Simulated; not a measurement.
## Electronic structure of GaAs in real space

Input file:

```
crystal:
  lattice:
    - [0.0, 2.8332036529, 2.8332036529]
    - [2.8332036529, 0.0, 2.8332036529]
    - [2.8332036529, 2.8332036529, 0.0]
  atoms:
    - { symbol: Ga, position: [0.0247125125, -0.0501459681, 0.0031208649] }
    - { symbol: As, position: [0.7252874875, 0.8001459681, 0.7468791351] }
basis:
  ecutwfc: 500
kpoints:
  mp_grid: { grid: [8, 8, 8] }
hamiltonian:
  xc: r2scan
scf:
  occupations: { method: gaussian, width: 0.05 }
output:
  forces: true
  stress: true
  eigenvalues: true
  write_density: true
  write_potential: true
  elf: true
  volumetric_format: npy
relax:
  adjacent_minimum: "off"
  f_tol: 0.01
  max_steps: 80
  cell: { stress_tol: 0.1 }
```

Command:

```sh
dft run input.yaml --threads 1 --pin off --max-ram 2560MiB --backend cpu --events-out ev --progress --plain --runs-dir out
```

Below, planes, directions and counts refer to the conventional cell (a = 5.67 Å, b = 5.66 Å, c = 5.66 Å, α = 90.02°, β = 90.01°, γ = 89.98°).

The fields are those of the run's last geometry, not of the input's.

Space group F-43m; changed on purpose from its base cell (all atoms moved at random, sigma 0.1 A a component; relaxed back).

Method: DFT r2SCAN, scalar-relativistic, plane waves, PAW.

The density is the valence pseudo-density of a PAW calculation; it isn't the true density close to the nuclei.

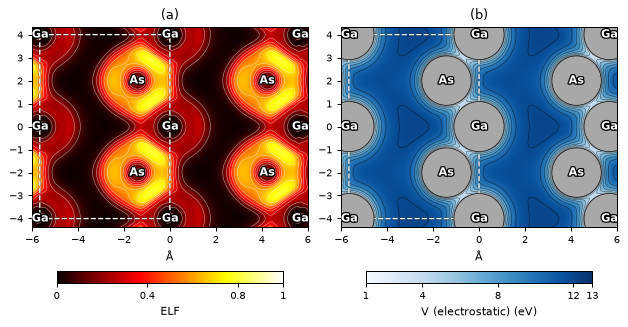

Figure 1. (a) ELF; (b) electrostatic potential energy of an electron on the (101̄) plane of the conventional cell. Grey discs cover the atomic cores in the potential map.

What do the fields say about this system?

- The plane passes through Ga and As nuclei.
- Ga–As (2.45 Å): the ELF peaks at about 0.80 between the atoms; localised, covalent bonding.
- The features right at Ga lie inside the PAW spheres, where the map follows smoothed inner orbitals and isn't to be read closely.
- Outside the cores the potential energy rises away from the atoms and is highest about 2.4 Å from the nearest atoms; its zero is arbitrary.

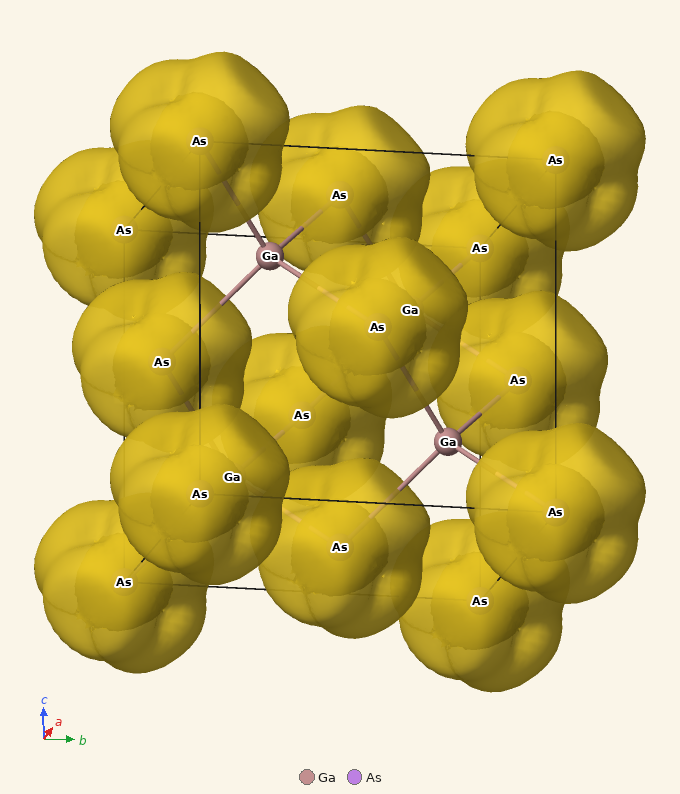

Figure 2. Isosurface of the electron localisation function at 0.6 (yellow), seen at an oblique angle. Core shells and regions of very low density are left out. Sticks mark near contacts.

Identify the bonds, lone pairs and shells in this picture.

The surface consists of four regions on As in which the atom's valence shell and bonds are merged, counted in one cell of 8 atoms. Any copies at cell faces, edges or corners count once.

Does the calculation give a band gap?

It is gapped, with a Kohn–Sham gap of 0.97 eV on the k-point mesh, an upper bound to the gap of this method.

The r2SCAN cell relaxation behind this (2 atoms in its input) took 2.7 min of wall time on one thread of Intel Xeon Platinum 8488C (Sapphire Rapids), with a peak memory of 0.77 GiB. The host was shared, and the program was a development build.
